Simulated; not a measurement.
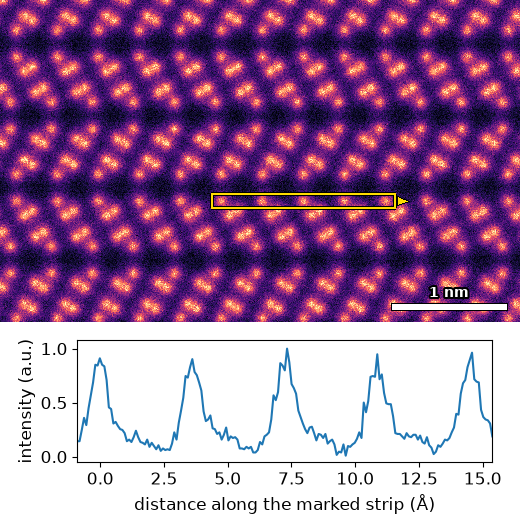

Integrated-DPC-like image of Si (Cmcm, No. 63) along [110]. Simulated as the projected potential of neutral atoms (B = 0.5 Å²) blurred by a 0.50 Å probe, the thin-sample limit of integrated differential phase contrast. The display is stretched by a gamma of 0.8; percentages refer to the linear signal. Shot noise was added. Atomic positions: the geometry relaxed with DFT PBE, scalar-relativistic, plane waves, PAW.

```
Si
1.0
     3.85203    0.00000    0.00000
     0.00000   10.75194    0.00000
     0.00000    0.00000   12.75059
Si
24
Direct
  0.00000 0.24281 0.44532
  0.50000 0.25719 0.55468
  0.00000 0.24281 0.05468
  0.50000 0.25719 0.94532
  0.50000 0.07130 0.65723
  0.00000 0.42870 0.34277
  0.50000 0.07130 0.84277
  0.00000 0.42870 0.15723
  0.00000 0.02854 0.40950
  0.50000 0.47146 0.59050
  0.00000 0.02854 0.09050
  0.50000 0.47146 0.90950
  0.50000 0.74281 0.44532
  0.00000 0.75719 0.55468
  0.50000 0.74281 0.05468
  0.00000 0.75719 0.94532
  0.00000 0.57130 0.65723
  0.50000 0.92870 0.34277
  0.00000 0.57130 0.84277
  0.50000 0.92870 0.15723
  0.50000 0.52854 0.40950
  0.00000 0.97146 0.59050
  0.50000 0.52854 0.09050
  0.00000 0.97146 0.90950
```

The curve is the intensity along the marked strip, in the direction of its arrowhead, with zero distance at the first column. Brightness is counted from the darkest point of the image.

### List the columns that the line crosses, with their positions.

| position (Å) | atoms per repeat along the beam | height (% of the highest) |
| --- | --- | --- |
| 0.0 | 1 Si | 100 |
| 3.6 | 1 Si | 100 |
| 7.3 | 1 Si | 100 |
| 10.9 | 1 Si | 100 |
| 14.5 | 1 Si | 100 |

Timing: the PBE cell relaxation behind this (12 atoms in its input) took 2.3 min on one thread (processor not recorded). The program was a development build.
